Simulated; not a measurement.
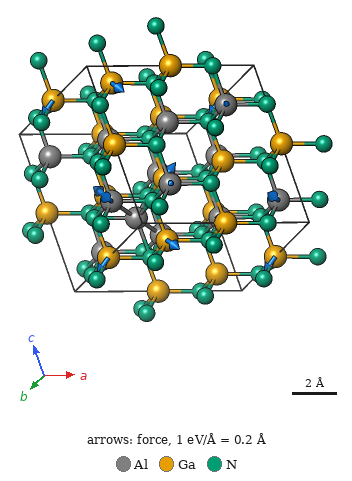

Starting geometry of a defect cell of composition Al9Ga8N16 with the computed forces as blue arrows. Style: ball-and-stick. Shown: the cell of the calculation (origin shifted), from a free direction.

Case: Al interstitial, charge +0, atoms relaxed at the host's cell.

These are results of DFT PBE, scalar-relativistic, plane waves, PAW, not measurements. Settings: plane-wave cutoff 420 eV; k-point mesh 2 × 2 × 2; occupations gaussian; smearing width 0.01 eV; mesh shifted by (0.5, 0.5, 0.5); collinear spin; atoms relaxed in a fixed cell; force threshold 0.025 eV/Å; at most 45 steps.

**What follows when this structure is relaxed?**

It isn't relaxed: the largest force vector, on Al atoms, is 5.06 eV/Å. The final displacements follow the starting forces only in part (cosine between the two patterns 0.81). The largest moves, 0.26 Å, are those of Ga atoms. Largest moves by element: Ga 0.26 Å, Al 0.24 Å, N 0.11 Å. The lattice vectors keep their values. Among the contacts that change: Al–Ga 2.240 → 2.502 Å, Al–Al 2.232 → 2.467 Å, Ga–N 1.968 → 2.118 Å, Al–N 1.968 → 1.863 Å. Among the angles between lasting bonds that change: N–Ga–N 110.6° → 93.3°, N–Al–N 112.3° → 95.8°, N–Ga–N 110.6° → 124.1°. Over 5 accepted moves (6 points after the start) the energy falls by 3.659 eV per cell of the calculation. The largest force component goes from 5.1 to 0.025 eV/Å. 1 step only repeated the SCF at the same geometry. The program noted that the starting moments weren't kept. The run took 2.1 min on 4 threads of Arm Neoverse V1 (shared host), peak memory 1.3 GiB.

Limits of the set-up: the k-point mesh may be coarse for a cell with partly filled bands; the periodic images lie only 7.8 Å apart, so the values are limited by the cell's size.
